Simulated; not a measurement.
The coordinates of a crystal:

```
CELL_PARAMETERS angstrom
6.36584 0.00000 0.00000
-3.18292 5.51298 0.00000
0.00000 0.00000 8.32577
ATOMIC_POSITIONS crystal
Cs 0.33333 0.66667 0.66832
Cl 0.33333 0.66667 0.13225
O 0.45951 0.54049 0.06389
O 0.45951 0.91901 0.06389
O 0.08099 0.54049 0.06389
Cs 0.00000 0.00000 0.00165
Cl 0.00000 0.00000 0.46558
O 0.12617 0.87383 0.39722
O 0.12617 0.25235 0.39722
O 0.74765 0.87383 0.39722
Cs 0.66667 0.33333 0.33499
Cl 0.66667 0.33333 0.79892
O 0.79284 0.20716 0.73055
O 0.79284 0.58568 0.73055
O 0.41432 0.20716 0.73055
```

**Interpret the file: composition, symmetry and coordination.**

The material is CsClO3. Its lattice is rhombohedral (trigonal R), its space group R3m (No. 160). Cell content 3 Cs, 3 Cl, 9 O; Z = 3. Counting contacts within bonding distance, the coordination numbers are Cs 12, Cl 3 and O 5.

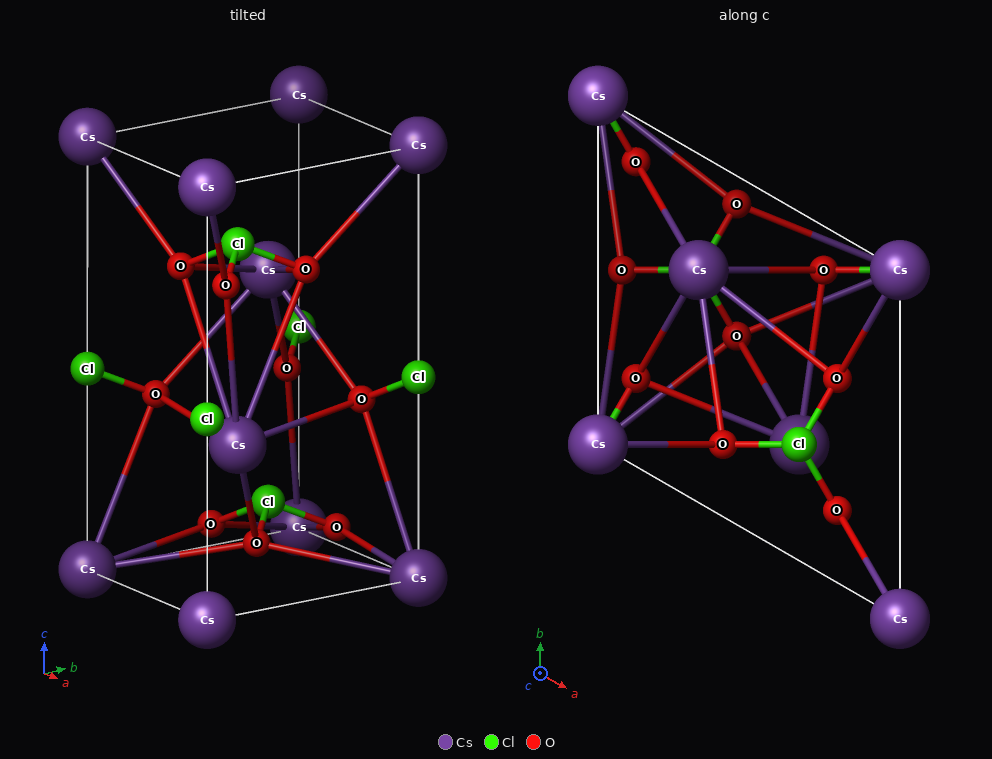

This ball-and-stick model is shown slightly off an axis and along the c axis. One conventional unit cell is outlined, and atoms on its boundary appear in each equivalent place.

The model was built from a measured structure from the Crystallography Open Database. Earlier steps of the study, as a rule a relaxation of our own, may have changed the cell and positions, so they can lie some per cent off the listed ones. An electronic-structure calculation with the program was run on it.

Cost: the run behind this (5 atoms in its input, 3 SCF iterations) took 16 s of wall time on one thread of Arm Neoverse V2, with a peak memory of 0.32 GiB. The command was `dft run input.yaml --threads 1 --pin off --max-ram 2560MiB --backend cpu --events-out ev --progress --plain --runs-dir out`. The host was shared, so the time is rough. The program was a development build.
